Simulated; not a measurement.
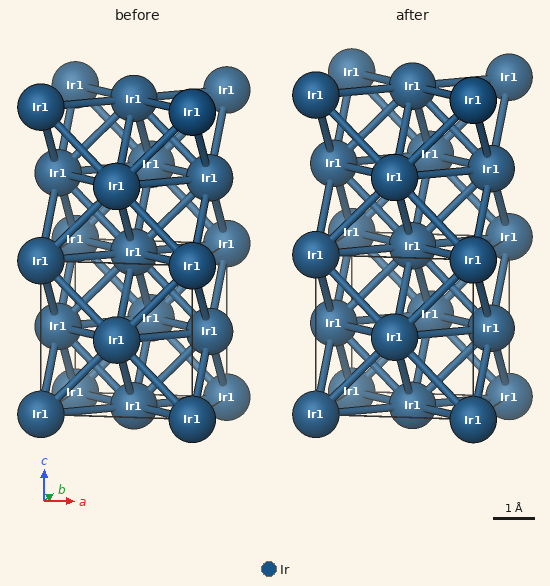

Left: a symmetric starting cell of Ir. Right: the same structure after one change, at the same scale. A ball-and-stick model of the conventional cell (4 times the calculation's cell), repeated 1 × 1 × 2 with one cell outlined, seen slightly off an axis. Lengths and directions refer to the drawn axes.

Level of theory: DFT r2SCAN, scalar-relativistic, plane waves, PAW. Settings: plane-wave cutoff 500 eV; k-point mesh 18 × 18 × 18; occupations gaussian; smearing width 0.1 eV; no spin polarisation.

> Which change leads from the left to the right?

All lengths are scaled by +3.9 % (volume +12.2 %), the atoms keeping their fractional coordinates. No relaxation follows. The starting cell wasn't computed here and needn't be at equilibrium, so the pressure needn't be due to the change alone.

> And its effect?

Among the bonded contacts that change: Ir–Ir 2.715 → 2.821 Å. The space group stays Fm-3m (No. 225). The pressure is −31.7 GPa (not all of it need come from the change, since the unchanged cell can be under pressure at this level too). All forces vanish by symmetry.

The r2SCAN single point behind this took 2.5 s (wall time) on one thread (processor not recorded). Launch command: `dft run input.yaml --threads 1 --pin off --max-ram 1331MiB --backend cpu --events-out ev --progress --plain --runs-dir out`. The program was a development build.
